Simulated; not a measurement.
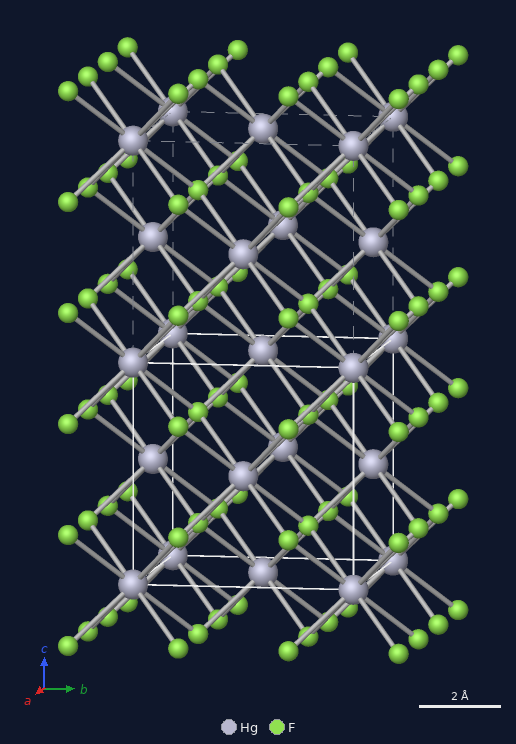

A ball-and-stick rendering, viewed slightly off an axis. One conventional unit cell is drawn solid; the view covers 1×1×2 cells. Some atoms of the next cells are drawn as well.

Write a short crystallographic description.

- Its composition is HgF2.
- The symmetry is that of Fm-3m (No. 225), on a face-centred cubic lattice.
- This arrangement goes by the name fluorite (CaF₂ type).
- One cell contains 4 Hg, 8 F, 12 atoms in all.
- Numbers of contacts at bonding distance: Hg 8 and F 4.

About the cell: it is a structure as deposited in the Crystallography Open Database, scaled to 100.1 % of the listed volume, and it is unrelaxed. The program was used for an electronic-structure calculation on it.

At this level of theory the cell isn't at rest (compressed, at 5 GPa), so its distances can differ from those at equilibrium, the more so the softer the solid.

Timing: the run behind this (3 atoms in its input) took 13 s on one thread (processor not recorded). The program was a development build.
